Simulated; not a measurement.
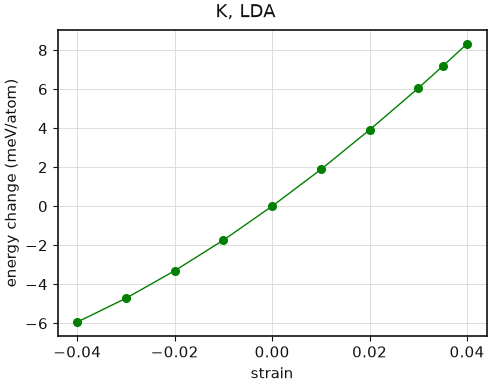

Plotted: energy change against strain for K, space group Im-3m (No. 229).

Starting cell:
```yaml
crystal:
  lattice:
    - [-2.61800, 2.61800, 2.61800]
    - [2.61800, -2.61800, 2.61800]
    - [2.61800, 2.61800, -2.61800]
  atoms:
    - { symbol: K, position: [0.00000, 0.00000, 0.00000] }
```

Method: homogeneous strain of a crystal along one Voigt pattern with engineering shear, fractional coordinates fixed, by plane-wave density functional theory with PAW datasets, free energies less that of the undisturbed cell; scalar-relativistic. Level: LDA, no spin polarisation.

wave cutoff 420 eV; k mesh 14×14×14; occupations Gaussian; smearing width 0.15 eV; k shift (0, 0, 0) (mesh steps); start as given; strain pattern (0, 1, 0, 0, 0, 0) (xx yy zz yz xz xy with engineering shear).

Q: Is the starting structure at a minimum along this coordinate?

A: No: the energy falls towards negative values, so the start isn't a stationary minimum along this path.

Q: How does the energy change vary with strain?

A: It rises from −5.94 meV/atom at strain −0.040 to 8.32 meV/atom at 0.040.

Q: Which elastic constant follows from the slope of the stress, and how large is it?

A: The slope of stress against strain at the start, which at zero pressure is the clamped-ion constant C22, is 3.3 GPa.

Limits of the calculation: reference crystal is not relaxed.

Time and hardware: 10 of the runs behind this (LDA single point) took 2.3 to 6.3 s of wall time each (median 5 s), on one thread (processor not recorded). Launch command: `dft run input.yaml --threads 1 --pin off --max-ram 1228MiB --backend cpu --events-out ev --progress --plain --runs-dir out`. The program was a development build.
